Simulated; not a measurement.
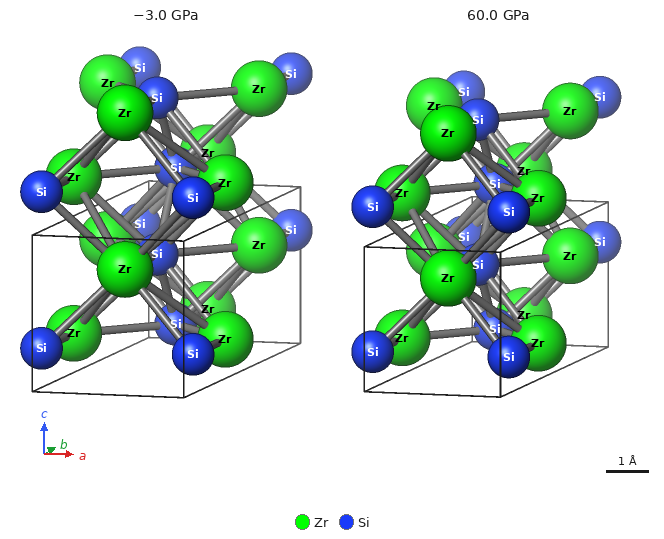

Solid ZrSi (set up in Cmcm), relaxed (cell and atoms) at several target pressures. The picture shows the first and the last member. A ball-and-stick model of the conventional cell (2 times the calculation's cell), repeated 1 × 1 × 2 with one cell outlined, seen slightly off an axis. Lengths and directions refer to the drawn axes.

Computed with an electronic-structure code: DFT PBEsol, scalar-relativistic, plane waves, PAW. Set-up: plane-wave cutoff 420 eV; k-point mesh 12 × 12 × 12 at −3.0 to 30.0, 14 × 14 × 12 at 60.0 GPa; occupations gaussian; smearing width 0.1 eV; no spin polarisation; cell and atoms relaxed; force threshold 0.008 eV/Å.

| pressure (GPa) | volume (Å³/atom) | a (Å) | b (Å) | c (Å) |
| --- | --- | --- | --- | --- |
| −3.0 | 17.602 | 3.761 | 9.942 | 3.766 |
| 0.0 | 17.240 | 3.730 | 9.881 | 3.742 |
| 3.0 | ? | ? | ? | ? |
| 8.0 | 16.436 | 3.661 | 9.742 | 3.687 |
| 15.0 | 15.864 | 3.609 | 9.639 | 3.648 |
| 30.0 | 14.890 | 3.517 | 9.457 | 3.581 |
| 60.0 | 13.530 | 3.377 | 9.197 | 3.485 |

### Estimate the missing row from the others, and compare with the calculation.

Murnaghan's form V = V₀(1 + B′P/B₀)^(−1/B′), with V₀ = 17.240 Å³ from the row at zero pressure, fits the other rows with B₀ = 154 GPa and B′ = 3.66 (largest miss 0.010 Å³). At 3.0 GPa it gives 17.240 × (1 + 3.66 × 3.0/154)^(−1/3.66) = 16.919 Å³ per atom. The calculation gives 16.915 Å³/atom (a = 3.703 Å, b = 9.825 Å, c = 3.720 Å). The estimate is 0.004 Å³/atom too high. From the first member to the last: Zr–Zr 3.761 → 3.377 Å, Zr–Zr 3.384 → 3.065 Å, Zr–Zr 3.766 → 3.485 Å.

The whole series:

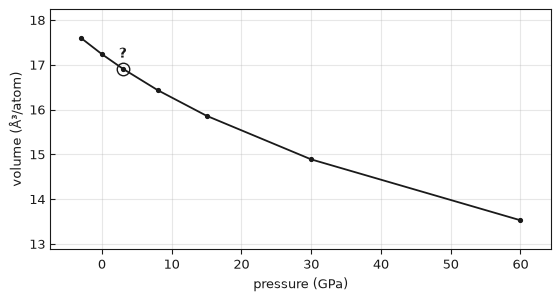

Timing: 7 of the runs behind this (inputs of 4 atoms) took 91 s to 2.4 min of wall time each (median 2.1 min), on one thread of Arm Neoverse V1. For example: PBEsol cell relaxation, 2.4 min. Launch command: `dft run input.yaml --threads 1 --pin off --max-ram 2560MiB --backend cpu --events-out ev --progress --plain --runs-dir out`. The hosts were shared, and the program was a development build.
